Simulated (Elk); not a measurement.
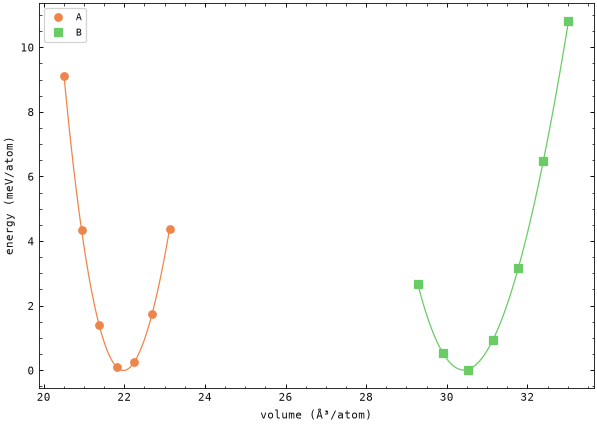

The figure compares two calculations of the energy against volume, each curve from its own zero. The first is for KCl, space group Fm-3m (No. 225).

The cell holds 2 atoms.

Computed with Elk 11.2.3 (patched build): all-electron LAPW DFT, no spin polarisation; energies at scaled volumes of the given cell, shape and fractions fixed, counted from the fit's minimum, third-order Birch-Murnaghan fit. Level: PBEsol.

```
         setting             value
          k mesh             7×7×7
     occupations       Fermi–Dirac
  smearing width           0.05 eV
      potentials  APW+lo converged
program settings         rgkmax 10
```

In the second, K is replaced by Na on all its sites, which gives NaCl in the same structure. The second calculation uses k mesh 8×8×8.

Q: Which of A and B is the second calculation, and what did the change do?

A: A. The equilibrium volume falls from 30.42 to 21.98 Å³/atom (−28 %) and the bulk modulus rises from 18.4 to 25.9 GPa (+41 %).

V0 and the bulk modulus come from third-order Birch–Murnaghan fits.

Of two timed runs behind this (PBEsol equation of state; inputs of 2 atoms), the shorter took 5.5 min of wall time and the longer 5.7 min, on 2 threads of Arm Neoverse V1. Launch command: `OMP_NUM_THREADS=2 elk`. The hosts were shared with other jobs, which can slow a run.
